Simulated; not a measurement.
Consider TiAl$_{2}$.

The calculation's input:

```
crystal:
  lattice:
    - [1.9566755062, -6.0339436914, 0.0]
    - [1.9566755062, 6.0339436914, 0.0]
    - [0.0, 0.0, 3.992863481]
  atoms:
    - { symbol: Ti, position: [0.6549744172, 0.3417137787, 0.0017958192] }
    - { symbol: Ti, position: [0.342139301, 0.6545488949, 0.0017958192] }
    - { symbol: Al, position: [-0.0014431409, -0.0018686632, 0.0017958192] }
    - { symbol: Al, position: [0.8259790454, 0.1707091505, 0.5017958192] }
    - { symbol: Al, position: [0.179793518, 0.8367655025, 0.4910209039] }
    - { symbol: Al, position: [0.4985568591, 0.4981313368, 0.5017958192] }
basis:
  ecutwfc: 500
kpoints:
  mp_grid: { grid: [10, 10, 8] }
hamiltonian:
  xc: r2scan
scf:
  occupations: { method: gaussian, width: 0.15 }
output:
  forces: true
  stress: true
  eigenvalues: true
  write_density: true
  write_potential: true
  elf: true
  volumetric_format: npy
```

Run with:

```sh
dft run input.yaml --threads 2 --pin off --max-ram 5120MiB --backend cpu --events-out ev --progress --plain --runs-dir out
```

Below, planes, directions and counts refer to the conventional cell (a = 3.91 Å, b = 3.99 Å, c = 6.34 Å, α = 90.00°, β = 107.97°, γ = 90.00°).

Space group P1; changed on purpose from its base cell (atom 5 moved 0.06 A); not relaxed (largest force 0.5 eV/Å); computed without spin polarisation.

Level of theory: DFT r2SCAN, scalar-relativistic, plane waves, PAW.

Question: Predict the valence pseudo-density and electron localisation function between the atoms.

Answer: Ti–Al (2.72 Å): the density is about 0.23 e/Å³ at the midpoint; the ELF is about 0.35 at the midpoint.
Ti–Ti (2.99 Å): ρ at the midpoint is about 0.2 e/Å³; the ELF is about 0.35 at the midpoint.

Question: Metal or insulator at this level of theory?

Answer: It has no gap at the Fermi level in this calculation.

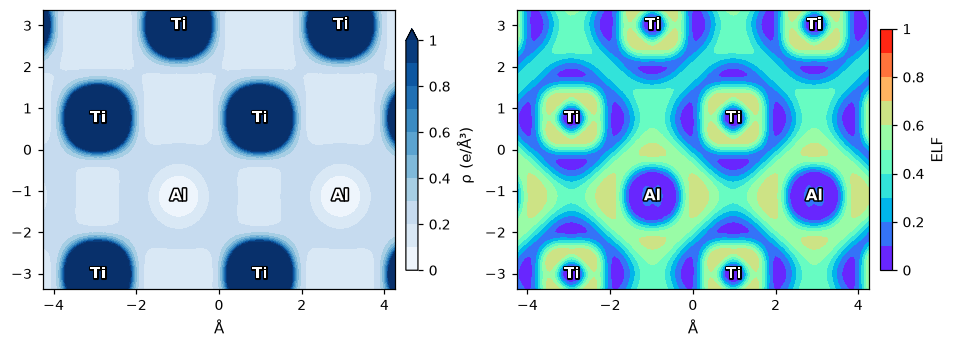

Computed valence pseudo-density and electron localisation function on the (010) plane of the conventional cell, in this order. 

The density is the valence pseudo-density of a PAW calculation; it isn't the true density close to the nuclei.

Timing: the r2SCAN single point behind this (6 atoms in its input) took 1.7 min of wall time on 2 threads of Intel Xeon Platinum 8259CL (Skylake/Cascade Lake), with a peak memory of 1.4 GiB. The host was shared, so the time is rough. The program was a development build.
